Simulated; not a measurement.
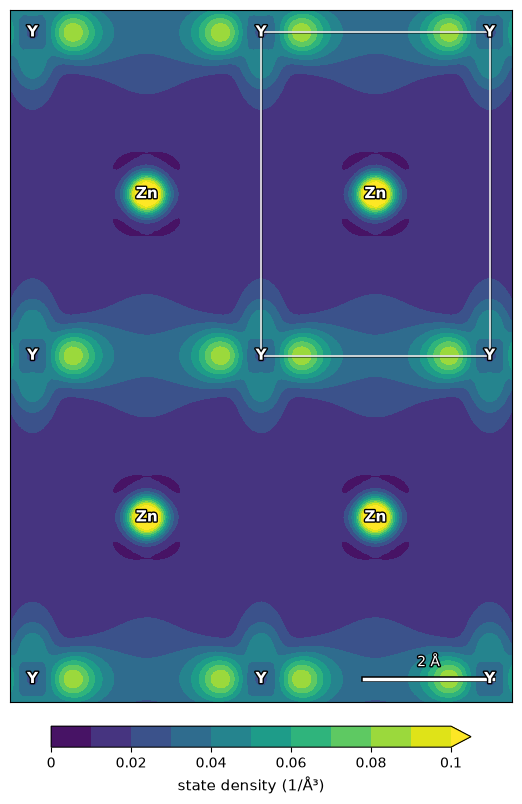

*YZn. Density of the Kohn–Sham states from −0.25 to +0.25 eV about the Fermi level (the states at the Fermi level), scaled to one electron a cell: a map on the (011̄) plane of the conventional cell.*

Space group Pm-3m.

All numbers below come from DFT PBE, scalar-relativistic, plane waves, PAW.

Core electrons are frozen (PAW), so the fields are smoothed inside the atomic spheres.

The calculation's input:

```
crystal:
  lattice:
    - [3.56, 0.0, 0.0]
    - [0.0, 3.56, 0.0]
    - [0.0, 0.0, 3.56]
  atoms:
    - { symbol: "Y", position: [0.0, 0.0, 0.0] }
    - { symbol: Zn, position: [0.5, 0.5, 0.5] }
basis:
  ecutwfc: 420
  fft_grid_basis: typed
kpoints:
  mp_grid: { grid: [10, 10, 10] }
hamiltonian:
  xc: pbe
  pseudopotentials: { kind: paw }
scf:
  occupations: { method: gaussian, width: 0.05 }
  n_extra_bands: 6
output:
  forces: true
  stress: false
  eigenvalues: true
  bader: false
  write_density: false
  volumetric_format: npy
  band_densities:
    - { e_range: [-0.25, 0.25] }
    - { e_range: [-1.2, 0.0] }
    - { e_range: [0.0, 1.2] }
    - { e_range: [-7.08, -4.7] }
    - { e_range: [-4.7, -2.35] }
    - { e_range: [-22.93, -22.46] }
  dos:
    e_range: [-30, 8]
    de: 0.02
    method: { smearing: { sigma: 0.03, scheme: gaussian } }
    projected: { site_lists: { "Y": ["Y"], Zn: [Zn] } }
checkpoint:
  read: start.run
  write: ck
  compress: false
  write_wavefunctions: false
  write_every: 100000
```

Launched as:

```sh
dft run input.yaml --threads 1 --pin off --max-ram 2560MiB --backend cpu --events-out ev --progress --plain --runs-dir out
```

The picture shows the conventional cell (a = 3.56 Å, b = 3.56 Å, c = 3.56 Å, α = 90.00°, β = 90.00°, γ = 90.00°).

Which atoms and orbitals make up these states?

Answer. Löwdin projections on the PAW files' atomic orbitals give Y 4d (95 %).
In space (atomic cells sized by Bader volumes) the density divides as Y about 50 % and Zn about 50 %. The two measures disagree here: the projection uses a minimal set of atomic orbitals, while the spatial cells share out diffuse density by volume.

Cost of the run: 4.2 s on 1 thread of Arm Neoverse N1, with other jobs on the host, peak memory 0.32 GiB.
